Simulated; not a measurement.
CaSnF6: band-structure calculation (part 2 of 2)

Continued. System: CaSnF6 (8 atoms in the cell). Method: DFT, HSE06, plane waves, PAW, no spin polarisation; cutoff 420 eV, 4×4×4 k-mesh, fixed occupations. The structure derives from a Materials Project entry. The geometry comes from this level: r2SCAN.

### Output, continued
```
--- Band table (eV; the first three rows and the last of 14) ---
  k-point 0: bands = ["-39.4539", "-24.0498", "-24.0498", "-23.8159", "-23.4121", "-23.3860", "-23.3860", "-20.7975", "-20.7975", "-20.7932", "-19.8830", "-19.8830", "-18.8578", "-18.8578", "-18.8396", "-7.1122", "-4.6024", "-4.6024", "-4.5362", "-3.5135", "-3.4728", "-3.4728", "-2.8914", "-2.8914", "-2.5976", "-2.4697", "-2.4697", "-2.4054", "-2.3644", "-2.3644", "-2.1970", "-2.0068", "-2.0068", "6.1452", "10.6557", "10.6583", "10.6583", "10.8068", "12.1349"]
  k-point 1: bands = ["-39.4538", "-24.0961", "-24.0895", "-23.8530", "-23.3446", "-23.3304", "-23.3155", "-20.7977", "-20.7974", "-20.7929", "-20.0267", "-20.0247", "-18.8763", "-18.7353", "-18.7200", "-6.9829", "-4.7591", "-4.6993", "-4.6382", "-3.4150", "-3.3775", "-3.3410", "-2.7883", "-2.7411", "-2.6912", "-2.6612", "-2.5768", "-2.4494", "-2.3940", "-2.3647", "-2.1348", "-2.0461", "-2.0283", "6.6887", "10.3350", "10.6019", "10.6354", "10.6898", "11.8130"]
  k-point 2: bands = ["-39.4538", "-24.1353", "-24.1239", "-23.8838", "-23.3003", "-23.2643", "-23.2483", "-20.7979", "-20.7973", "-20.7927", "-20.1508", "-20.1462", "-18.8967", "-18.6342", "-18.6195", "-6.8337", "-4.9350", "-4.8013", "-4.7024", "-3.3064", "-3.1514", "-3.0846", "-3.0021", "-2.9602", "-2.8218", "-2.5681", "-2.5216", "-2.4966", "-2.4194", "-2.3404", "-2.1040", "-2.0825", "-2.0593", "7.3949", "9.7732", "10.5671", "10.6296", "10.6757", "11.4297"]
  k-point 13: bands = ["-39.4538", "-24.1246", "-24.1246", "-23.8990", "-23.3070", "-23.2512", "-23.2512", "-20.7977", "-20.7977", "-20.7930", "-20.1456", "-20.1456", "-18.8829", "-18.6355", "-18.6355", "-6.8038", "-4.8132", "-4.8132", "-4.7980", "-3.2026", "-3.1436", "-3.1436", "-3.0374", "-2.9013", "-2.9013", "-2.5942", "-2.5245", "-2.5245", "-2.3730", "-2.3730", "-2.1511", "-2.0787", "-2.0787", "7.3180", "9.6400", "10.6334", "10.6334", "10.6346", "11.6054"]
```

### File bands.tsv
```
# k_distance	band_0	band_1	band_2	band_3	band_4	band_5	band_6	band_7	band_8	band_9	band_10	band_11	band_12	band_13	band_14	band_15	band_16	band_17	band_18	band_19	band_20	band_21	band_22	band_23	band_24	band_25	band_26	band_27	band_28	band_29	band_30	band_31	band_32	band_33	band_34	band_35	band_36	band_37	band_38
# fermi_ev = -2.006825
# lock_threshold_ev = 1e-6
# [0, 0, 0] at k_distance = 0.000000
# [-0.5, -0.5, -0.5] at k_distance = 0.639352
# [-0.5, -0.2398481659, -0.7601518341] at k_distance = 1.219035
# [-0.2398481659, 0.2398481659, -0.5] at k_distance = 1.730355
# [0, 0, -0.5] at k_distance = 2.264796
# [0, 0.369924083, -0.369924083] at k_distance = 2.734120
# [-0.369924083, 0, -0.630075917] at k_distance = 3.183140
# [-0.5, 0, -0.5] at k_distance = 3.472982
# levels_relative_to = fermi_ev
# free_energy_ev = -12703.123975
# largest_residual_norms_ev = 1.572e-4 3.265e-4 3.630e-4 2.409e-4 2.992e-4 3.305e-4 3.190e-4 2.061e-4 2.570e-4 2.009e-4 2.549e-4 2.932e-4 3.913e-4 4.094e-4 4.179e-4 8.691e-4 1.722e-3 1.347e-3 2.239e-3 1.466e-3 1.935e-3 1.219e-3 1.777e-3 2.187e-3 1.748e-3 1.576e-3 1.594e-3 1.777e-3 1.912e-3 1.784e-3 1.627e-3 1.530e-3 1.602e-3 1.284e-3 1.544e-3 1.660e-3 1.426e-3 1.633e-3 1.669e-3
0.000000	-37.447059	-22.043000	-22.043000	-21.809062	-21.405285	-21.379214	-21.379214	-18.790707	-18.790707	-18.786331	-17.876201	-17.876201	-16.850985	-16.850985	-16.832743	-5.105340	-2.595584	-2.595584	-2.529397	-1.506638	-1.465985	-1.465985	-0.884624	-0.884624	-0.590752	-0.462831	-0.462831	-0.398623	-0.357531	-0.357531	-0.190169	0.000000	0.000000	8.151993	12.662525	12.665146	12.665146	12.813596	14.141677
0.639352	-37.446973	-22.117734	-22.117734	-21.892160	-21.300217	-21.244398	-21.244398	-18.790840	-18.790840	-18.786153	-18.138747	-18.138747	-16.876041	-16.628641	-16.628641	-4.797021	-2.806390	-2.806390	-2.791159	-1.195726	-1.136737	-1.136737	-1.030584	-0.894517	-0.894517	-0.587382	-0.517682	-0.517682	-0.366140	-0.366140	-0.144274	-0.071922	-0.071922	9.324788	11.646827	12.640230	12.640230	12.641417	13.612202
1.219035	-37.446915	-22.100019	-22.046531	-21.782041	-21.414396	-21.412603	-21.263630	-18.790669	-18.790311	-18.785796	-18.062004	-17.883361	-16.843585	-16.836962	-16.697622	-4.989566	-2.800291	-2.480987	-2.466680	-1.386993	-1.324263	-1.180872	-0.840954	-0.783877	-0.704043	-0.667017	-0.597596	-0.518117	-0.490587	-0.440762	-0.273969	-0.102530	-0.099468	9.292478	12.420171	12.496150	12.629494	12.919333	12.953150
1.730355	-37.446915	-22.100019	-22.046531	-21.782041	-21.414396	-21.412603	-21.263630	-18.790669	-18.790311	-18.785796	-18.062004	-17.883361	-16.843585	-16.836962	-16.697622	-4.989566	-2.800291	-2.480987	-2.466680	-1.386993	-1.324263	-1.180872	-0.840954	-0.783877	-0.704043	-0.667017	-0.597596	-0.518117	-0.490587	-0.440762	-0.273969	-0.102530	-0.099468	9.292478	12.420171	12.496150	12.629494	12.919333	12.953150
2.264796	-37.446930	-22.128434	-22.117091	-21.876943	-21.293507	-21.257493	-21.241464	-18.791107	-18.790506	-18.785888	-18.143949	-18.139349	-16.889884	-16.627422	-16.612633	-4.826908	-2.928146	-2.794466	-2.695619	-1.299583	-1.144610	-1.077735	-0.995317	-0.953347	-0.815009	-0.561293	-0.514755	-0.489728	-0.412564	-0.333569	-0.097186	-0.075693	-0.052457	9.401718	11.780038	12.573896	12.636437	12.682523	13.436563
2.734120	-37.446914	-22.085820	-22.064532	-21.794287	-21.417337	-21.332139	-21.322630	-18.790637	-18.790358	-18.785785	-18.025167	-17.936354	-16.839846	-16.815781	-16.708467	-4.990542	-2.692509	-2.633679	-2.465086	-1.418090	-1.299880	-1.023304	-0.985641	-0.805372	-0.739094	-0.663639	-0.562344	-0.507986	-0.499713	-0.395718	-0.224980	-0.169933	-0.056737	9.280829	12.429059	12.475868	12.654572	12.724368	12.856132
3.183140	-37.446914	-22.085820	-22.064532	-21.794287	-21.417337	-21.332139	-21.322630	-18.790637	-18.790358	-18.785785	-18.025167	-17.936354	-16.839846	-16.815781	-16.708467	-4.990542	-2.692509	-2.633679	-2.465086	-1.418090	-1.299880	-1.023304	-0.985641	-0.805372	-0.739094	-0.663639	-0.562344	-0.507986	-0.499713	-0.395718	-0.224980	-0.169933	-0.056737	9.280829	12.429059	12.475868	12.654572	12.724368	12.856132
3.472982	-37.446921	-22.050153	-22.034921	-21.751029	-21.423656	-21.411094	-21.399056	-18.790602	-18.790193	-18.785779	-17.885348	-17.872334	-16.847452	-16.843632	-16.830756	-5.073696	-2.511696	-2.500585	-2.417244	-1.553049	-1.348840	-1.042585	-0.914286	-0.799574	-0.690217	-0.689500	-0.607194	-0.578507	-0.414657	-0.392502	-0.325004	-0.263441	-0.025863	9.125739	12.385410	12.488586	12.560468	12.701424	13.886093
```

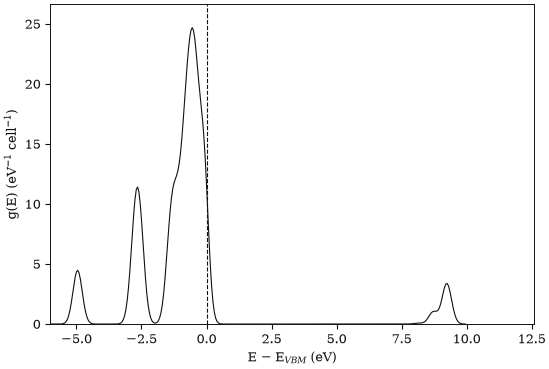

**Figure 1.** Density of states (the curve is built from the levels of the k mesh with Gaussians 0.4 eV wide, which also blur the band edges), with energies from the valence-band top. There is a gap of 8.15 eV on the k-point mesh. Small ripples come from the finite k-point mesh.

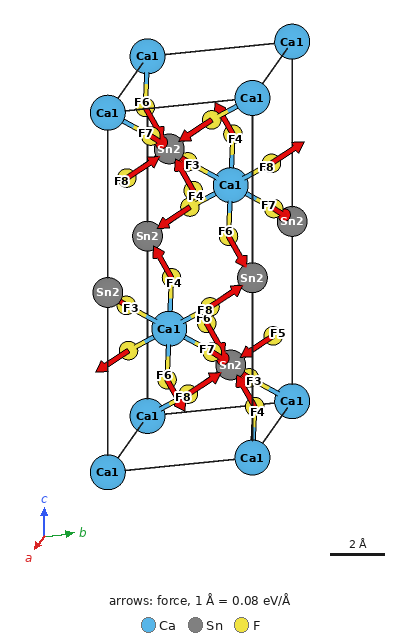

**Figure 2.** Forces on the atoms as red arrows (ball-and-stick view of the cell 3 times as large as that of the calculation, set on its symmetry axes, seen at an oblique angle; atoms are numbered from 1 in the order of the input). The largest act on all 6 F atoms (0.12 eV/Å). The geometry is not a stationary point of this energy.

The run was set up as follows.

### The input
```yaml
crystal:
  lattice:
    - [2.8197884054, 1.6280055949, 4.9137110276]
    - [-2.8197884054, 1.6280055949, 4.9137110276]
    - [0.0, -3.2560111898, 4.9137110276]
  atoms:
    - { symbol: Ca, position: [0.0, 0.0, 0.0] }
    - { symbol: Sn, position: [0.5, 0.5, 0.5] }
    - { symbol: F, position: [0.1718291007, 0.7320967233, 0.3636831216] }
    - { symbol: F, position: [0.7320967233, 0.3636831216, 0.1718291007] }
    - { symbol: F, position: [0.6363168784, 0.8281708993, 0.2679032767] }
    - { symbol: F, position: [0.2679032767, 0.6363168784, 0.8281708993] }
    - { symbol: F, position: [0.8281708993, 0.2679032767, 0.6363168784] }
    - { symbol: F, position: [0.3636831216, 0.1718291007, 0.7320967233] }
kpoints:
  mp_grid: { grid: [4, 4, 4] }
  band_path:
    path:
      - [0.0, 0.0, 0.0]
      - [-0.5, -0.5, -0.5]
      - [-0.5, -0.2398481659, -0.7601518341]
      - [-0.2398481659, 0.2398481659, -0.5]
      - [0.0, 0.0, -0.5]
      - [0.0, 0.369924083, -0.369924083]
      - [-0.369924083, 0.0, -0.630075917]
      - [-0.5, 0.0, -0.5]
    npoints: 1
hamiltonian:
  xc: hse06
scf:
  occupations: { method: fixed }
  n_extra_bands: 6
output:
  forces: true
  stress: true
  eigenvalues: true
```

Launched with:
```bash
dft run input.yaml --threads 4 --pin off --max-ram 5529MiB --backend cpu --events-out ev --progress --plain --runs-dir out
```

### Key numbers

| quantity | value |
| --- | --- |
| outcome | converged |
| space group (tolerance 0.01 Å) | R-3 (148) |
| electrons treated | 66 |
| free energy | −12703.1240 eV |
| Fermi energy | −2.007 eV |
| gap on the k-point mesh | 8.15 eV |
| pressure | 0.38 GPa |
| largest force (length of the vector) | 0.123 eV/Å |
| hardware | 4 threads of Intel Xeon (Granite Rapids), 32 GiB of memory available, shared host |
| wall time | 49 s (CPU time 2.9 min) |
| peak memory | 2.4 GiB |

### Remarks

Warnings of the run: the exchange loop's threshold is looser than advised for the stress; the SCF threshold is looser than advised for the printed stress.
